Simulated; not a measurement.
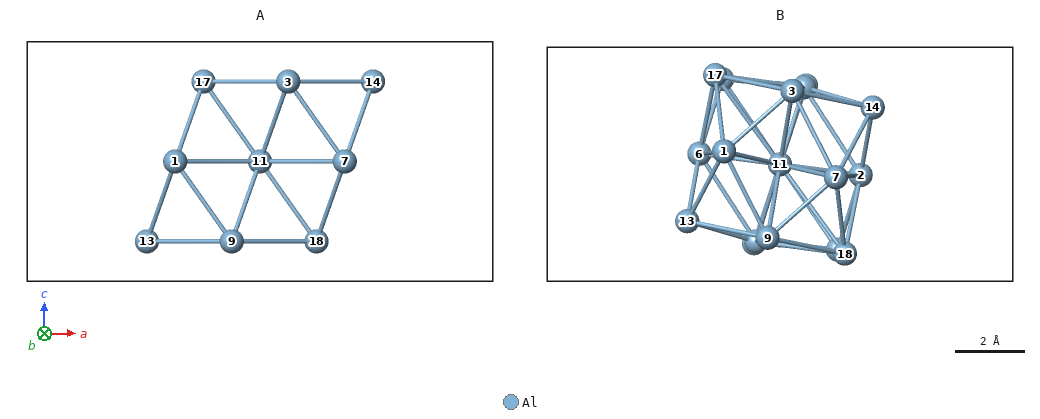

Two geometries of a wire of composition Al, drawn at one scale. One is the start of a relaxation, the other its converged end. Style: ball-and-stick. Shown: the cell of the calculation, with the vacuum cut short (origin shifted), along the b axis.

All numbers below come from DFT PBE, scalar-relativistic, plane waves, PAW. (plane-wave cutoff 420 eV; k-point mesh 1 × 1 × 8; occupations gaussian; smearing width 0.05 eV; no spin polarisation; cell relaxed at fixed a, b, alpha, beta, gamma; force threshold 0.02 eV/Å; at most 45 steps)

Q: Which geometry has the lower energy?

A: Structure B is the relaxed one. Case: wire along [1 1 1], 18 atoms a period. Over 18 accepted moves (21 points after the start) the energy falls by 1.106 eV per cell of the calculation. Largest force component: 0.42 eV/Å at the start, 0.014 eV/Å at the end. The line search rejected the trial steps at points 3, 12 of the run, counted from 0. The SCF was repeated once at an unchanged geometry on a basis and grid sized afresh for the cell, which shifted the energy by 2.1 meV per cell of the calculation at most. The largest moves relative to the layer's centre, 0.97 Å, are those of Al atoms. Along the periodic axis the drawn cell goes c 7.000 → 6.832 Å (−2.4 %). Near-neighbour distances that change, for instance: Al–Al 4.041 → 2.670 Å, Al–Al 2.858 → 3.291 Å, Al–Al 2.858 → 3.232 Å, Al–Al 2.858 → 3.093 Å. Bond angles that change, for instance: Al–Al–Al 90.0° → 70.5°, Al–Al–Al 90.0° → 109.1°, Al–Al–Al 120.0° → 101.6°.

The PBE cell relaxation behind this (18 atoms in its input) took 6.1 min on 4 threads of Arm Neoverse V1, with a peak memory of 1.9 GiB. Launch command: `dft run input.yaml --threads 4 --pin off --max-ram 11264MiB --backend cpu --events-out ev --progress --plain --runs-dir out`. The host was shared with other jobs. The program was a development build.
